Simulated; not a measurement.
# BP: what the fields show

```xyz
2
Lattice="-1.9330 -1.9330 -0.2274 0.3411 -2.0467 2.0467 -2.2741 0.5685 2.2741" Properties=species:S:1:pos:R:3 pbc="T T T"
B    -1.9694   -1.9658   -0.1301
P    -2.8632   -2.5256    2.9728
```

Space group P1; changed on purpose from its base cell (engineering shear strain xz -0.3000, engineering shear strain yz -0.2000); computed pressure about 8 GPa in this cell.

Method: DFT PBE, scalar-relativistic, plane waves, PAW.

Core electrons are frozen (PAW), and the valence fields are smoothed inside the atomic spheres.

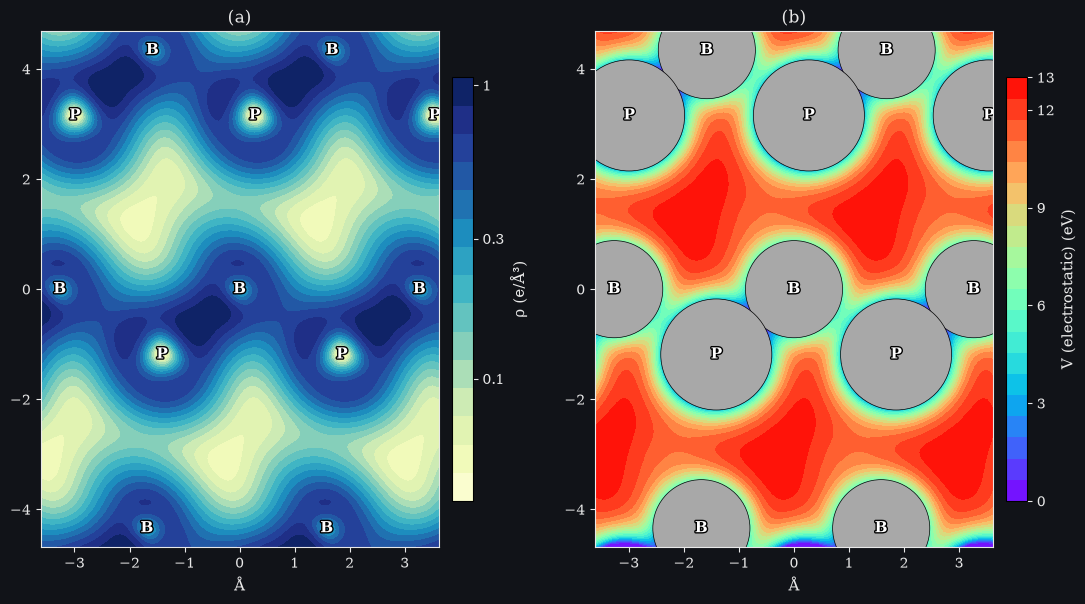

Figure 1. (a) valence electron density; (b) electrostatic potential (local pseudopotential plus Hartree) felt by an electron on the (11̄0) plane of the conventional cell. Grey discs cover the atomic cores in the potential map.

**What does the map show?**

The section cuts through B and P sites.
B–P (1.85 Å): ρ is about 1 e/Å³ halfway.
Between the atoms the lowest density in this plane is 0.05 e/Å³.
Outside the cores the potential energy rises away from the atoms and is highest about 1.8 Å from the nearest atoms; its zero is arbitrary.

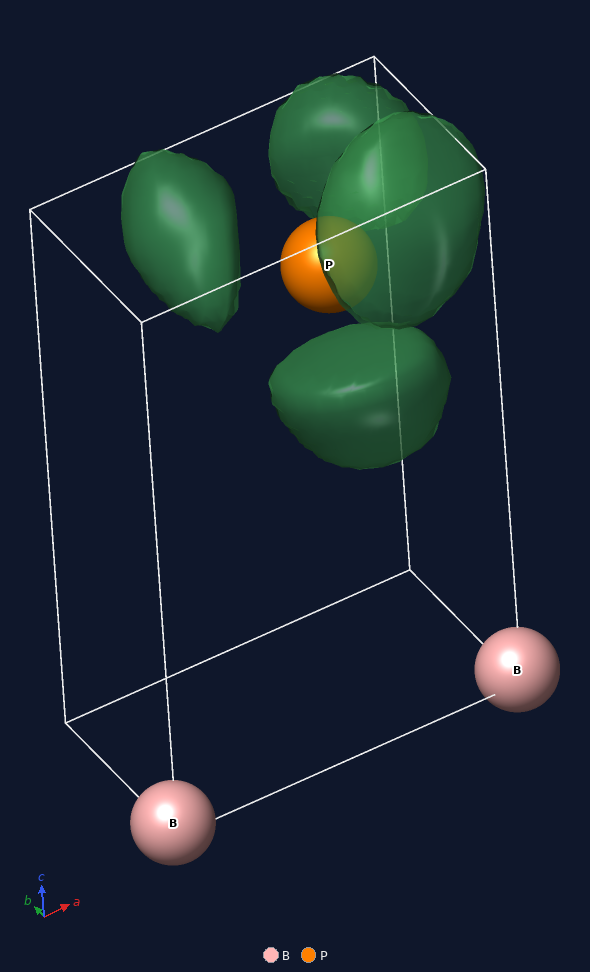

Figure 2. Isosurface of the electron localisation function at 0.8 (green), seen slightly off an axis. Core shells and regions of very low density are left out.

**Identify the bonds, lone pairs and shells in this picture.**

The ELF exceeds this value in four regions between bonded B–P atoms, counted in one cell of 2 atoms. Any copies at cell faces, edges or corners count once. Along the contacts the grid gives the following. B–P (1.85 Å): the ELF peaks at about 0.95 between the atoms. B–P (1.97 Å): the ELF peaks at about 0.95 between the atoms.

**Does the calculation make it a metal, or give it a gap?**

It has no gap at the Fermi level in this calculation.

Timing: the PBE relaxation behind this (2 atoms in its input) took 1.8 min of wall time on one thread of AMD EPYC 7R43 (Zen 3). Launch command: `dft run input.yaml --threads 1 --pin off --max-ram 2048MiB --backend cpu --events-out ev --progress --plain --runs-dir out`. The host was shared with other jobs. The program was a development build.
